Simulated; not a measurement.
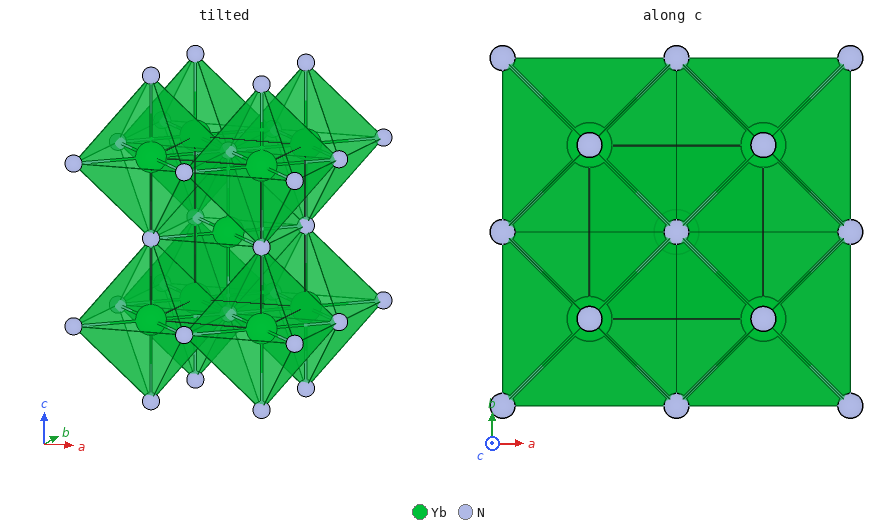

The crystal in a polyhedral representation, seen slightly off an axis and along the c axis. The conventional unit cell is outlined; an atom on or near a face, edge or corner is repeated at each equivalent position. A few atoms beyond the faces are included. Cell: a = 3.434 Å, b = 3.434 Å, c = 4.785 Å, α = 90.00°, β = 90.00°, γ = 90.00°.

The formula is YbN. The atoms follow space group I4/mmm (No. 139); the Bravais lattice is body-centred tetragonal. Atoms per cell: 4 (2 Yb, 2 N). The polyhedra are YbN6 octahedra; they share corners and edges. Each Yb has six N in an octahedral arrangement at about 2.4 Å. About every N there are six Yb in an octahedral arrangement at about 2.4 Å. The bonds build a three-dimensional framework.

Provenance: a structure as deposited in the Crystallography Open Database. The cell was then strained or its atoms displaced on purpose. It went into a calculation with the program.

Time and hardware: the run behind this (2 atoms in its input) took 7.5 s (wall time) on one thread (processor not recorded). The program was a development build.
